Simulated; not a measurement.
Start from this file.

```
Rh
1.0
     3.89818    0.00000    0.00000
     0.00000    3.89818    0.00000
     0.00000    0.00000    3.89818
Rh
4
Cartesian
  0.0000 0.0000 0.0000
  0.0000 1.9491 1.9491
  1.9491 0.0000 1.9491
  1.9491 1.9491 0.0000
```

**Interpret the file: composition, symmetry and coordination.**

The element is rhodium. It belongs to space group Fm-3m (No. 225) and has a face-centred cubic lattice. The prototype is face-centred cubic (Cu type). The cell holds four atoms. Around each Rh lie twelve Rh in a cuboctahedral arrangement at 2.76 Å. The bonds build a three-dimensional framework.

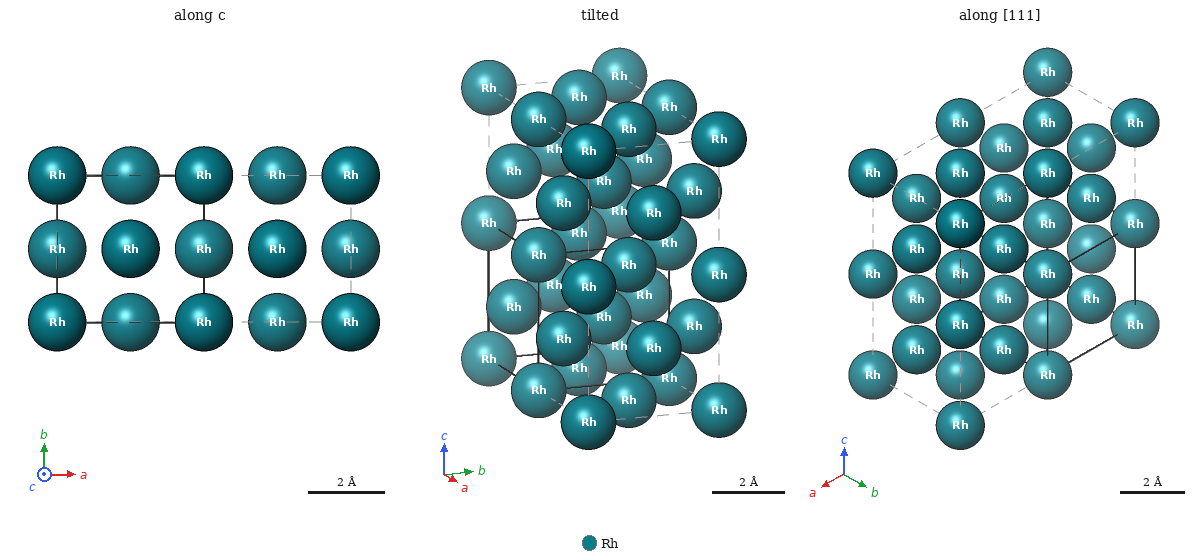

View along the c axis, slightly off an axis and along [111], drawn as a spheres-only model. The drawing covers 2×1×2 cells, and the solid lines enclose one conventional unit cell.

The model was built from a structure as deposited in the Crystallography Open Database. The cell was then strained or its atoms displaced on purpose. It was the input of a calculation with the program.

At this level of theory the run's own cell isn't at rest (stretched, at -21 GPa), so its distances can differ from those at equilibrium, the more so the softer the solid.

The PBEsol single point behind this took 2.2 s (wall time) on one thread of Intel Xeon Platinum 8488C (Sapphire Rapids), with a peak memory of 0.39 GiB. Command: `dft run input.yaml --threads 1 --pin off --max-ram 2560MiB --backend cpu --events-out ev --progress --plain --runs-dir out`. The host was shared, and the program was a development build.
